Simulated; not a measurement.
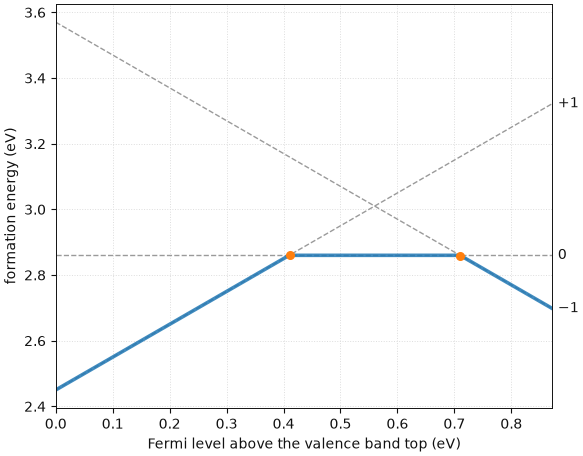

Plotted: formation energy of each charge state against the Fermi level for substitution (removed Te, added Cu) in Te₂Mo. The thick line follows the lowest charge state; the axis spans the host's computed gap.

Structure:
```yaml
crystal:
  lattice:
    - [3.49520, 0.00000, 0.00000]
    - [-1.74760, 3.02700, 0.00000]
    - [0.00000, 0.00000, 7.62440]
  atoms:
    - { symbol: Te, position: [0.33333, 0.66667, 0.76140] }
    - { symbol: Te, position: [0.33333, 0.66667, 0.23860] }
    - { symbol: Mo, position: [0.00000, 0.00000, 0.00000] }
```

Calculation: charge states of a point defect in a periodic supercell, each relaxed, energies over the elements' standard states with the Fermi level at the host's valence band top, point-charge and potential alignment terms added, no band filling term, levels over that top; plane waves with PAW datasets; energies extrapolated to zero smearing. Level: PBE with D3(BJ), allowed.

- host atoms in supercell: 36
- wave cutoff: 420 eV
- k mesh: 2×2×2
- occupations: Gaussian
- smearing width: 0.01 eV
- k shift: (0.5, 0.5, 0.5) (mesh steps)
- start displacement: 0.05 Å
- defect kind: substitution
- removed element: Te
- added element: Cu
- defect place: (0.3333, 0.6667, 0.7614) (fraction of the host cell vector)
- host gap: 0.872 eV
- static dielectric xx yy zz: (19.88, 19.88, 6.57)

Q: Where do the charge transition levels lie?

A: The stable charge changes at 0.41 eV (+1/0) and 0.71 eV (0/−1) above the valence band top.

Q: Which charge is stable in p-type, intrinsic and n-type conditions?

A: Of the charges run, the lowest is +1 at the valence band top, 0 at mid-gap and −1 at the conduction band bottom, 0.87 eV higher.

Limits of the calculation: a crossing between the sampled k points may be missed; charged cell in a neutralising background; coarse k mesh; potential alignment in doubt; random start near the defect, other minima possible; small supercell; starting moments lost.

Wall-clock times with 36 atoms in the input: PBE+D3(BJ) single point, 38 s on 4 threads of Arm Neoverse V2; PBE+D3(BJ) relaxation (3 runs), 6.5 to 9.1 min each on 4 threads of Intel Xeon 6975P-C (Granite Rapids). Launch command: `dft run input.yaml --threads 4 --pin off --max-ram 10240MiB --backend cpu --events-out ev --progress --plain --runs-dir out`. This isn't a like-for-like benchmark. The machines were shared with other jobs. The program was a development build.
